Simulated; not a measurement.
## Zn15Se16 (charge −2): geometry relaxation (part 2 of 3)

Zn15Se16 (defect cell, 31 atoms in the cell, total charge −2); DFT PBEsol, scalar-relativistic, plane waves, PAW, no spin polarisation; cutoff 420 eV, 2×2×2 k-mesh, Gaussian smearing of 0.02 eV. The structure derives from a Materials Project entry. It belongs to a series of runs on one base structure; here: Zn after trading places with the vacancy, charge -2, atoms relaxed.

## Output, continued
```
  k-point 0: bands = ["-40.4275", "-40.4275", "-40.4275", "-40.4274", "-40.4274", "-40.4274", "-40.4273", "-40.4273", "-40.4273", "-40.4273", ... 53 levels left out ..., "-39.9018", "-39.9018", "-39.9017", "-39.9017", "-39.9017", "-39.8467", "-39.8467", "-39.8467", "-39.8467", "-39.8467", "-39.8464", "-39.8464", "-39.8464", "-39.8279", "-39.8276", "-39.8276", "-39.8276", "-6.4305", "-6.4305", "-6.4305", "-6.2569", "-5.8908", "-5.8908", "-5.8908", "-5.8900", "-5.8900", "-5.8838", "-5.8838", "-5.8838",
      "-5.5234", "-5.3935", "-5.3935", "-5.3935", "-0.0692", "-0.0692", "-0.0692", "-0.0650", "-0.0482", "-0.0482", "-0.0482", "-0.0424", "-0.0424", "-0.0102", "-0.0102", "-0.0102", "-0.0062", "-0.0062", "-0.0062", "0.0209", "0.0209", "0.0209", "0.0469", "0.0469", "0.0469", "0.0494", "0.0513", "0.0513", "0.0670", "0.0670", "0.0670", "0.1060", "0.1060", "0.1322", "0.1322", "0.1322", "0.1323", "0.1818", "0.1818", "0.1818",
      "0.1824", "0.1824", "0.1824", "0.2014", "0.2014", "0.2014", "0.2278", "0.2290", "0.2290", "0.2640", "0.2640", "0.2640", "0.2763", "0.2763", "0.2763", "0.3164", "0.3164", "0.3164", "0.3292", "0.3292", "0.3372", "0.3372", "0.3372", "0.3463", "0.3496", "0.3496", "0.3496", "0.4139", "0.4139", "0.4139", "0.4305", "0.4305", "0.4449", "0.4449", "0.4449", "0.4520", "0.4520", "0.4520", "0.4988", "1.8065",
      "1.8065", "1.8065", "1.8716", "1.8716", "1.8915", "1.8915", "1.8915", "1.9038", "1.9038", "1.9038", "2.7656", "3.4393", "3.4393", "3.4393", "3.7889", "4.0136", "4.0136", "4.0136", "4.0187", "4.0187", "4.0764", "4.0764", "4.0764", "4.1939", "4.1939", "4.1939", "4.8512", "4.8712", "4.8712", "4.8712", "4.9131", "4.9131", "4.9441", "5.0242", "5.0242", "5.0242", "5.3784", "5.3784", "5.3784", "6.0751",
      "6.0751", "6.0751", "6.0796", "6.0796", "6.4318", "6.4318", "6.4318", "9.2675", "9.2675", "9.2675", "9.5514", "10.0724", "10.0724", "10.1800", "10.1800", "10.1800", "10.1856", "10.1856", "10.1856", "10.3631", "10.3631", "10.3631", "10.8418", "11.9454", "11.9454", "11.9454", "12.0462", "12.0462", "12.0462", "12.1320", "12.1320", "12.2200", "12.2200", "12.2200", "12.8597", "12.8597", "12.9439", "12.9439", "12.9439", "12.9869",
      "13.0305", "13.0305", "13.0305", "13.3880", "13.3880", "13.3880", "13.8856", "13.9319", "13.9319", "13.9319", "14.0142"]
  k-point 1: bands = ["-40.4276", "-40.4275", "-40.4275", "-40.4274", "-40.4274", "-40.4274", "-40.4274", "-40.4274", "-40.4273", "-40.4273", ... 53 levels left out ..., "-39.9018", "-39.9018", "-39.9017", "-39.9017", "-39.9017", "-39.8467", "-39.8467", "-39.8467", "-39.8467", "-39.8467", "-39.8464", "-39.8464", "-39.8464", "-39.8279", "-39.8276", "-39.8276", "-39.8276", "-6.6279", "-6.2536", "-6.1937", "-6.1937", "-6.1503", "-5.9923", "-5.9666", "-5.9666", "-5.9389", "-5.8228", "-5.7806", "-5.7806",
      "-5.5765", "-5.3822", "-5.3648", "-5.3648", "-0.0984", "-0.0778", "-0.0778", "-0.0604", "-0.0545", "-0.0545", "-0.0373", "-0.0348", "-0.0328", "-0.0328", "-0.0236", "-0.0162", "-0.0042", "-0.0018", "0.0089", "0.0150", "0.0324", "0.0324", "0.0510", "0.0523", "0.0523", "0.0527", "0.0617", "0.0693", "0.0693", "0.0695", "0.0772", "0.0918", "0.0918", "0.1080", "0.1080", "0.1113", "0.1231", "0.1495", "0.1801", "0.1801",
      "0.2143", "0.2151", "0.2205", "0.2268", "0.2292", "0.2326", "0.2326", "0.2443", "0.2587", "0.2587", "0.2671", "0.2868", "0.2943", "0.2943", "0.3011", "0.3088", "0.3092", "0.3092", "0.3141", "0.3228", "0.3234", "0.3242", "0.3242", "0.3303", "0.3410", "0.3441", "0.3441", "0.3465", "0.3574", "0.3588", "0.3825", "0.3877", "0.3877", "0.4865", "0.4865", "0.4934", "0.5106", "0.5293", "0.5293", "1.6714",
      "1.7054", "1.7054", "1.7313", "1.7640", "1.7723", "1.8408", "1.9175", "1.9175", "2.2109", "2.6057", "3.0750", "3.1016", "3.1016", "3.4521", "3.4728", "3.5340", "3.5340", "3.9421", "3.9919", "4.1084", "4.1084", "4.2057", "4.5868", "4.5868", "4.7103", "4.7596", "4.7839", "4.7839", "4.8373", "4.8373", "4.8408", "4.8489", "4.8998", "5.0460", "5.0460", "5.2807", "5.4821", "5.5372", "5.6704", "5.6780",
      "5.6780", "5.7763", "5.8959", "5.8959", "6.0264", "6.3633", "6.3633", "9.3122", "9.6742", "9.8799", "9.8799", "9.9275", "10.0015", "10.2141", "10.2953", "10.2953", "10.6099", "10.7261", "10.7366", "10.7441", "10.7441", "11.0391", "11.0654", "11.1449", "11.1449", "11.2719", "11.4263", "11.4841", "11.4841", "11.5789", "12.1095", "12.3762", "12.4099", "12.4099", "12.4669", "12.5452", "12.5452", "12.5745", "13.0086", "13.0086",
      "13.0826", "13.1540", "13.1773", "13.1773", "13.2214", "13.2479", "13.2479", "13.2675", "13.2767", "13.3119", "13.8127"]
--- Relaxed structure (4 steps of the walk, 4 accepted, 0 SCFs on fresh bases) ---
  F+E_penalty+E_count = -136006.19709879 eV   max|allowed force component| = 8.712e-3 eV/Å
  atoms:
    - { symbol: Zn, position: [0.011460259469596336, 0.5030539276939218, 0.5] }
    - { symbol: Zn, position: [0.5030539276939218, 0.25000000000000006, 0.26146025946959633] }
    - { symbol: Zn, position: [0.7500000000000001, 0.7500000000000001, 0.5] }
    - { symbol: Zn, position: [0.25000000000000006, 0.5030539276939218, 0.26146025946959633] }
    - { symbol: Zn, position: [0.5030539276939218, 0.011460259469596336, 0.5] }
    - { symbol: Zn, position: [-0.0030539276939217652, 0.7584063317756746, 0.24694607230607823] }
    - { symbol: Zn, position: [0.75, 0.24999999999999994, 0.0] }
    - { symbol: Zn, position: [0.4885397405304037, 0.4885397405304037, -0.008406331775674607] }
    - { symbol: Zn, position: [0.7584063317756746, -0.0030539276939217652, 0.24694607230607823] }
    - { symbol: Zn, position: [0.011460259469596307, 0.24999999999999997, 0.7530539276939219] }
    - { symbol: Zn, position: [0.24999999999999994, 0.75, 0.0] }
    - { symbol: Zn, position: [-0.0030539276939217297, -0.0030539276939217297, 0.008406331775674607] }
    - { symbol: Zn, position: [0.7415936682243255, 0.4885397405304037, 0.7385397405304037] }
    - { symbol: Zn, position: [0.4885397405304037, 0.7415936682243255, 0.7385397405304037] }
    - { symbol: Zn, position: [0.24999999999999997, 0.011460259469596307, 0.7530539276939219] }
    - { symbol: Se, position: [0.25, 0.25, 0.7345087780197576] }
    - { symbol: Se, position: [0.0003581301124054026, 0.49877362630552335, 0.7487736263055234] }
    - { symbol: Se, position: [0.48450877801975756, 0.25000000000000006, 0.5000000000000001] }
    - { symbol: Se, position: [0.748415496193118, 0.748415496193118, 0.7496418698875947] }
    - { symbol: Se, position: [0.25000000000000006, 0.48450877801975756, 0.5000000000000001] }
    - { symbol: Se, position: [0.49877362630552335, 0.0003581301124054026, 0.7487736263055234] }
    - { symbol: Se, position: [0.0012263736944766734, 0.7515845038068822, 0.5] }
    - { symbol: Se, position: [0.7515845038068822, 0.25, 0.2512263736944767] }
    - { symbol: Se, position: [0.49877362630552335, 0.49877362630552335, 0.25035813011240543] }
    - { symbol: Se, position: [0.7515845038068822, 0.0012263736944766734, 0.5] }
    - { symbol: Se, position: [0.0012263736944766596, 0.25, 0.001584503806882076] }
    - { symbol: Se, position: [0.25, 0.7515845038068822, 0.2512263736944767] }
    - { symbol: Se, position: [0.015491221980242595, 0.015491221980242595, 0.2654912219802426] }
    - { symbol: Se, position: [0.748415496193118, 0.49964186988759457, -0.0015845038068820622] }
    - { symbol: Se, position: [0.49964186988759457, 0.748415496193118, -0.0015845038068820622] }
    - { symbol: Se, position: [0.25, 0.0012263736944766596, 0.001584503806882076] }
```

## Trajectory as extended XYZ (Å, eV, eV/Å), 4 frames, from step=1 to step=4
```
31
Lattice="-5.6332 5.6332 -5.6332 5.6332 5.6332 5.6332 5.6332 -5.6332 -5.6332" Properties=species:S:1:pos:R:3:forces:R:3 step=1 energy=-136005.84666
Zn    5.6332    0.0000    0.0000   -0.2506   0.3814  -0.2506
Zn    0.0000    2.8166   -2.8166    0.2506  -0.2506  -0.3814
Zn    2.8166    5.6332   -2.8166    0.0000   0.0000   0.0000
Zn    2.8166    2.8166    0.0000    0.3814  -0.2506  -0.2506
Zn    0.0000    0.0000   -5.6332    0.2506   0.3814   0.2506
Zn    5.6332    2.8166    2.8166    0.2506   0.2506   0.3814
Zn   -2.8166    5.6332   -2.8166    0.0000   0.0000   0.0000
Zn    0.0000    5.6332    0.0000   -0.2506  -0.3814   0.2506
Zn   -2.8166    2.8166   -5.6332   -0.3814   0.2506  -0.2506
Zn    5.6332   -2.8166   -2.8166   -0.2506   0.2506  -0.3814
Zn    2.8166    5.6332    2.8166    0.0000   0.0000   0.0000
Zn    0.0000    0.0000    0.0000    0.2506  -0.3814  -0.2506
Zn    2.8166    2.8166   -5.6332   -0.3814  -0.2506   0.2506
Zn    5.6332    2.8166   -2.8166   -0.2506  -0.2506   0.3814
Zn    2.8166   -2.8166   -5.6332    0.3814   0.2506   0.2506
Se    4.2249   -1.4083   -4.2249   -0.0496   0.0496   0.0496
Se    7.0416   -1.4083   -1.4083    0.1189   0.0537  -0.0537
Se    1.4083    1.4083   -4.2249    0.0496  -0.0496   0.0496
Se    4.2249    4.2249   -4.2249   -0.0537   0.1189   0.0537
Se    4.2249    1.4083   -1.4083   -0.0496  -0.0496  -0.0496
Se    1.4083   -1.4083   -7.0416    0.0537   0.0537  -0.1189
Se    7.0416    1.4083    1.4083    0.0537  -0.1189   0.0537
Se   -1.4083    4.2249   -4.2249   -0.0537   0.0537   0.1189
Se    1.4083    4.2249   -1.4083    0.0537   0.1189  -0.0537
Se   -1.4083    1.4083   -7.0416   -0.0537  -0.1189  -0.0537
Se    1.4083    1.4083    1.4083    0.0537  -0.0537   0.1189
Se    4.2249    4.2249    1.4083   -0.1189   0.0537   0.0537
Se    1.4083   -1.4083   -1.4083    0.0496   0.0496  -0.0496
Se   -1.4083    7.0416   -1.4083   -0.0537  -0.0537  -0.1189
Se    1.4083    7.0416    1.4083    0.1189  -0.0537   0.0537
Se   -1.4083    1.4083   -1.4083   -0.1189  -0.0537  -0.0537
31
Lattice="-5.6332 5.6332 -5.6332 5.6332 5.6332 5.6332 5.6332 -5.6332 -5.6332" Properties=species:S:1:pos:R:3:forces:R:3 step=2 energy=-136006.15395
Zn    5.5965    0.0498   -0.0367   -0.0877   0.1914  -0.0877
Zn    0.0367    2.7799   -2.8664    0.0877  -0.0877  -0.1914
Zn    2.8166    5.6332   -2.8166    0.0000   0.0000   0.0000
Zn    2.8664    2.7799   -0.0367    0.1914  -0.0877  -0.0877
Zn    0.0367    0.0498   -5.5965    0.0877   0.1914   0.0877
Zn    5.6700    2.8533    2.8664    0.0877   0.0877   0.1914
Zn   -2.8166    5.6332   -2.8166    0.0000   0.0000   0.0000
Zn   -0.0367    5.5835    0.0367   -0.0877  -0.1914   0.0877
Zn   -2.8664    2.8533   -5.6700   -0.1914   0.0877  -0.0877
Zn    5.5965   -2.7799   -2.8664   -0.0877   0.0877  -0.1914
Zn    2.8166    5.6332    2.8166    0.0000   0.0000   0.0000
Zn    0.0367   -0.0498   -0.0367    0.0877  -0.1914  -0.0877
Zn    2.7668    2.7799   -5.5965   -0.1914  -0.0877   0.0877
Zn    5.5965    2.7799   -2.7668   -0.0877  -0.0877   0.1914
Zn    2.8664   -2.7799   -5.5965    0.1914   0.0877   0.0877
Se    4.1482   -1.3316   -4.1482    0.0535  -0.0535  -0.0535
Se    7.0296   -1.4055   -1.4111    0.0852  -0.0327   0.0327
Se    1.4850    1.3316   -4.1482   -0.0535   0.0535  -0.0535
Se    4.2221    4.2129   -4.2221    0.0327   0.0852  -0.0327
Se    4.1482    1.3316   -1.4850    0.0535   0.0535   0.0535
Se    1.4111   -1.4055   -7.0296   -0.0327  -0.0327  -0.0852
Se    7.0444    1.4203    1.4111   -0.0327  -0.0852  -0.0327
Se   -1.4111    4.2277   -4.2369    0.0327  -0.0327   0.0852
Se    1.4111    4.2129   -1.4111   -0.0327   0.0852   0.0327
Se   -1.4111    1.4203   -7.0444    0.0327  -0.0852   0.0327
Se    1.4111    1.4055    1.3963   -0.0327   0.0327   0.0852
Se    4.2369    4.2277    1.4111   -0.0852  -0.0327  -0.0327
Se    1.4850   -1.3316   -1.4850   -0.0535  -0.0535   0.0535
Se   -1.4111    7.0388   -1.3963    0.0327   0.0327  -0.0852
Se    1.3963    7.0388    1.4111    0.0852   0.0327  -0.0327
Se   -1.3963    1.4055   -1.4111   -0.0852   0.0327   0.0327
31
Lattice="-5.6332 5.6332 -5.6332 5.6332 5.6332 5.6332 5.6332 -5.6332 -5.6332" Properties=species:S:1:pos:R:3:forces:R:3 step=3 energy=-136006.19531
Zn    5.5809    0.0782   -0.0523    0.0250  -0.0081   0.0250
Zn    0.0523    2.7643   -2.8949   -0.0250   0.0250   0.0081
Zn    2.8166    5.6332   -2.8166    0.0000   0.0000   0.0000
Zn    2.8949    2.7643   -0.0523   -0.0081   0.0250   0.0250
Zn    0.0523    0.0782   -5.5809   -0.0250  -0.0081  -0.0250
Zn    5.6856    2.8689    2.8949   -0.0250  -0.0250  -0.0081
Zn   -2.8166    5.6332   -2.8166    0.0000   0.0000   0.0000
Zn   -0.0523    5.5550    0.0523    0.0250   0.0081  -0.0250
Zn   -2.8949    2.8689   -5.6856    0.0081  -0.0250   0.0250
Zn    5.5809   -2.7643   -2.8949    0.0250  -0.0250   0.0081
Zn    2.8166    5.6332    2.8166    0.0000   0.0000   0.0000
Zn    0.0523   -0.0782   -0.0523   -0.0250   0.0081   0.0250
Zn    2.7384    2.7643   -5.5809    0.0081   0.0250  -0.0250
Zn    5.5809    2.7643   -2.7384    0.0250   0.0250  -0.0081
Zn    2.8949   -2.7643   -5.5809   -0.0081  -0.0250  -0.0250
Se    4.1348   -1.3182   -4.1348   -0.0143   0.0143   0.0143
Se    7.0295   -1.4102   -1.4064   -0.0081   0.0112  -0.0112
Se    1.4984    1.3182   -4.1348    0.0143  -0.0143   0.0143
Se    4.2268    4.2129   -4.2268   -0.0112  -0.0081   0.0112
Se    4.1348    1.3182   -1.4984   -0.0143  -0.0143  -0.0143
Se    1.4064   -1.4102   -7.0295    0.0112   0.0112   0.0081
Se    7.0397    1.4203    1.4064    0.0112   0.0081   0.0112
Se   -1.4064    4.2230   -4.2370   -0.0112   0.0112  -0.0081
Se    1.4064    4.2129   -1.4064    0.0112  -0.0081  -0.0112
Se   -1.4064    1.4203   -7.0397   -0.0112   0.0081  -0.0112
Se    1.4064    1.4102    1.3963    0.0112  -0.0112  -0.0081
Se    4.2370    4.2230    1.4064    0.0081   0.0112   0.0112
Se    1.4984   -1.3182   -1.4984    0.0143   0.0143  -0.0143
Se   -1.4064    7.0435   -1.3963   -0.0112  -0.0112   0.0081
Se    1.3963    7.0435    1.4064   -0.0081  -0.0112   0.0112
Se   -1.3963    1.4102   -1.4064    0.0081  -0.0112  -0.0112
31
Lattice="-5.6332 5.6332 -5.6332 5.6332 5.6332 5.6332 5.6332 -5.6332 -5.6332" Properties=species:S:1:pos:R:3:forces:R:3 step=4 energy=-136006.19710
Zn    5.5859    0.0818   -0.0474    0.0087   0.0056   0.0087
Zn    0.0474    2.7693   -2.8984   -0.0087   0.0087  -0.0056
Zn    2.8166    5.6332   -2.8166    0.0000   0.0000   0.0000
Zn    2.8984    2.7693   -0.0474    0.0056   0.0087   0.0087
Zn    0.0474    0.0818   -5.5859   -0.0087   0.0056  -0.0087
Zn    5.6806    2.8640    2.8984   -0.0087  -0.0087   0.0056
Zn   -2.8166    5.6332   -2.8166    0.0000   0.0000   0.0000
Zn   -0.0474    5.5515    0.0474    0.0087  -0.0056  -0.0087
Zn   -2.8984    2.8640   -5.6806   -0.0056  -0.0087   0.0087
Zn    5.5859   -2.7693   -2.8984    0.0087  -0.0087  -0.0056
Zn    2.8166    5.6332    2.8166    0.0000   0.0000   0.0000
Zn    0.0474   -0.0818   -0.0474   -0.0087  -0.0056   0.0087
Zn    2.7349    2.7693   -5.5859   -0.0056   0.0087  -0.0087
Zn    5.5859    2.7693   -2.7349    0.0087   0.0087   0.0056
Zn    2.8984   -2.7693   -5.5859    0.0056  -0.0087  -0.0087
Se    4.1377   -1.3210   -4.1377   -0.0050   0.0050   0.0050
Se    7.0257   -1.4063   -1.4103    0.0082  -0.0076   0.0076
Se    1.4956    1.3210   -4.1377    0.0050  -0.0050   0.0050
Se    4.2229    4.2091   -4.2229    0.0076   0.0082  -0.0076
Se    4.1377    1.3210   -1.4956   -0.0050  -0.0050  -0.0050
Se    1.4103   -1.4063   -7.0257   -0.0076  -0.0076  -0.0082
Se    7.0436    1.4241    1.4103   -0.0076  -0.0082  -0.0076
Se   -1.4103    4.2270   -4.2408    0.0076  -0.0076   0.0082
Se    1.4103    4.2091   -1.4103   -0.0076   0.0082   0.0076
Se   -1.4103    1.4241   -7.0436    0.0076  -0.0082   0.0076
Se    1.4103    1.4063    1.3925   -0.0076   0.0076   0.0082
Se    4.2408    4.2270    1.4103   -0.0082  -0.0076  -0.0076
Se    1.4956   -1.3210   -1.4956    0.0050   0.0050  -0.0050
Se   -1.4103    7.0395   -1.3925    0.0076   0.0076  -0.0082
Se    1.3925    7.0395    1.4103    0.0082   0.0076  -0.0076
Se   -1.3925    1.4063   -1.4103   -0.0082   0.0076   0.0076
```

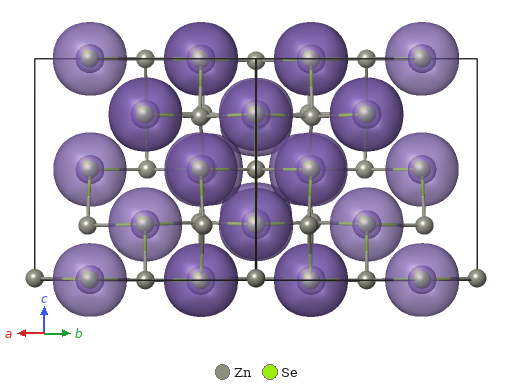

**Figure 1.** Isosurface of the ELF at 0.6 (purple), seen along [110]. Core shells and regions of very low density are left out. Sticks mark near contacts. The outline is the calculation cell. Values along some short contacts: Zn–Se (2.39 Å): the ELF is about 0.60 at the midpoint. Zn–Se (2.45 Å): the ELF is about 0.60 at the midpoint. The fields are those of the smooth PAW valence density.

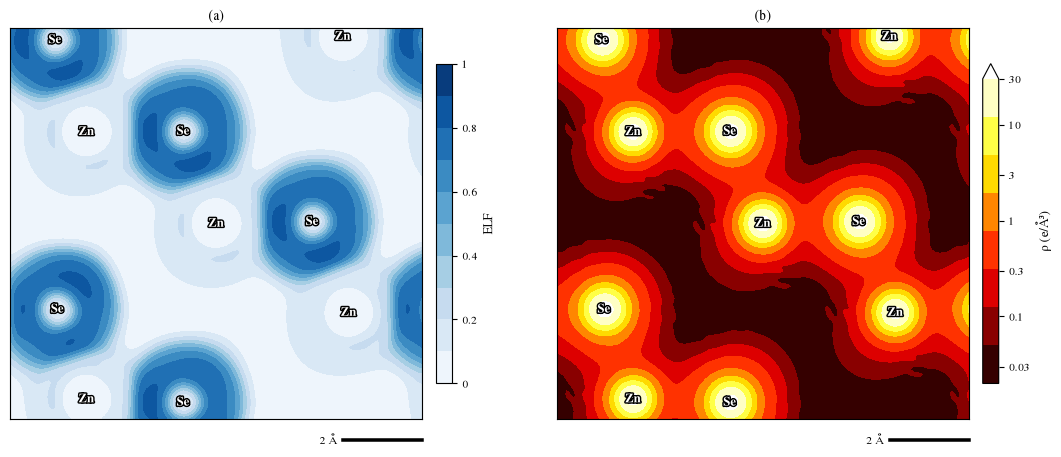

**Figure 2.** (a) ELF; (b) valence charge density (pseudo) on the (010) plane of the calculation cell. Zn–Se (2.39 Å): ρ at the midpoint is about 0.52 e/Å³; the ELF is about 0.60 at the midpoint. Zn–Se (2.46 Å): the density is about 0.47 e/Å³ at the midpoint, with its minimum of 0.41 e/Å³ about 1.1 Å from Zn; the ELF is about 0.60 at the midpoint. The density dies away to nearly zero in the voids.

Timing: the PBEsol relaxation behind this (31 atoms in its input) took 62 s of wall time on 8 threads of Intel Xeon Platinum 8259CL (Skylake/Cascade Lake), with a peak memory of 2.3 GiB. Command: `dft run input.yaml --threads 8 --pin off --max-ram 20480MiB --backend cpu --events-out ev --progress --plain --runs-dir out`. The host was shared, and the program was a development build.
